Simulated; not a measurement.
The coordinates of a crystal:

```cif
data_structure
_symmetry_space_group_name_H-M 'P 1'
_symmetry_Int_Tables_number 1
_cell_length_a 3.3179
_cell_length_b 3.3179
_cell_length_c 16.6581
_cell_angle_alpha 90.000
_cell_angle_beta 90.000
_cell_angle_gamma 120.000
_cell_volume 158.82
loop_
_atom_site_label
_atom_site_type_symbol
_atom_site_fract_x
_atom_site_fract_y
_atom_site_fract_z
_atom_site_occupancy
W1 W 0.00000 0.00000 0.50000 1
Se1 Se 0.33333 0.66667 0.59979 1
Se2 Se 0.33333 0.66667 0.40021 1
```

**What would you see if this were drawn?**

Chemical formula WSe₂. Content of the cell: 1 W, 2 Se (Z = 1). The neighbours of W are six Se in a trigonal prismatic arrangement at 2.54 Å. Each Se has three W in a trigonal pyramidal arrangement at 2.54 Å. Some metal-metal contacts may not be counted. The contacts within bonding distance build WSe2 layers parallel to (001).

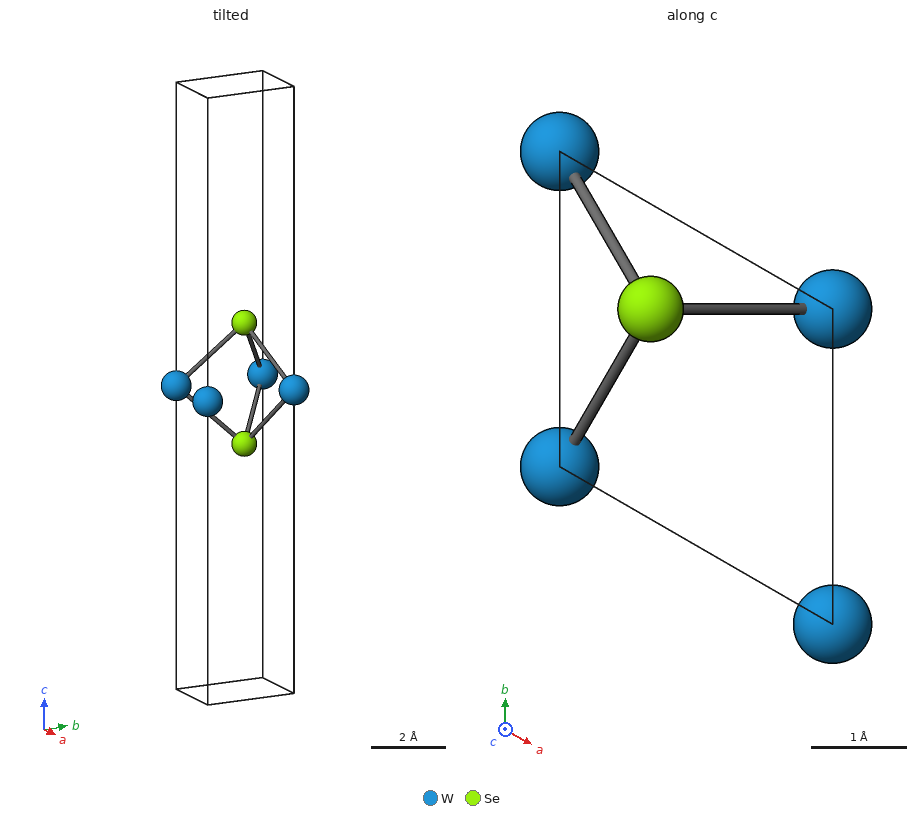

A ball-and-stick rendering, viewed slightly off an axis and along the c axis. The parallelepiped is the simulation cell.

Provenance: a structure listed in the Materials Project. Earlier steps of the study, as a rule a relaxation of our own, may have changed the cell and positions, so they can lie some per cent off the listed ones. It was run through an electronic-structure code as a DFT input.

Run time: a run of the PBEsol single point behind this (3 atoms in its input) took 6.1 s of wall time on 2 threads of Arm Neoverse V1, with a peak memory of 0.44 GiB. Command: `dft run input.yaml --threads 2 --pin off --max-ram 5120MiB --backend cpu --events-out ev --progress --plain --runs-dir out`. The host was shared, and the program was a development build.
